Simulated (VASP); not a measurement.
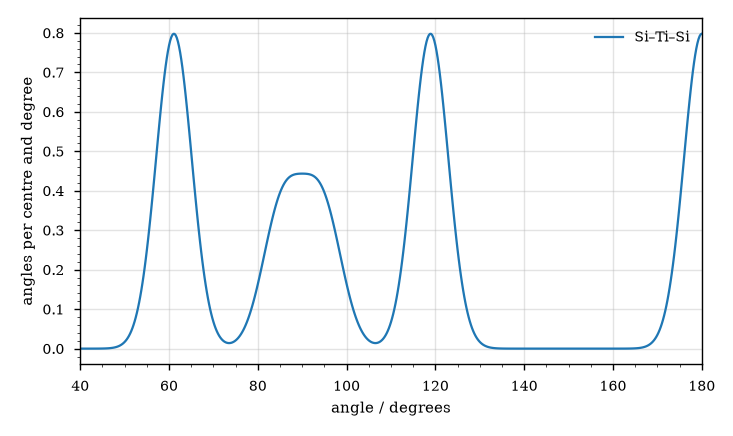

Bond-angle distributions computed from the structure of TiSi; each angle is a Gaussian of σ = 4.0°. Bonds counted: Si–Ti up to 3.31 Å. It is based on a cell listed in the Materials Project, as set up for an electronic-structure calculation.

**Give the groups of angles for each curve.**

Si–Ti–Si: 61° (8 per centre); 84–96° (8 per centre); 119° (8 per centre); 180° (4 per centre)

The structure has space group Cmmm (No. 65); other forms of this composition would give other results.

The PBE single point behind this (2 atoms in its input) needed 17 s (wall time) on one MPI rank of Intel Xeon 6975P-C (Granite Rapids). Launch command: `mpirun -np 1 vasp_std > vasp.out`. The host was shared, so the time is rough.
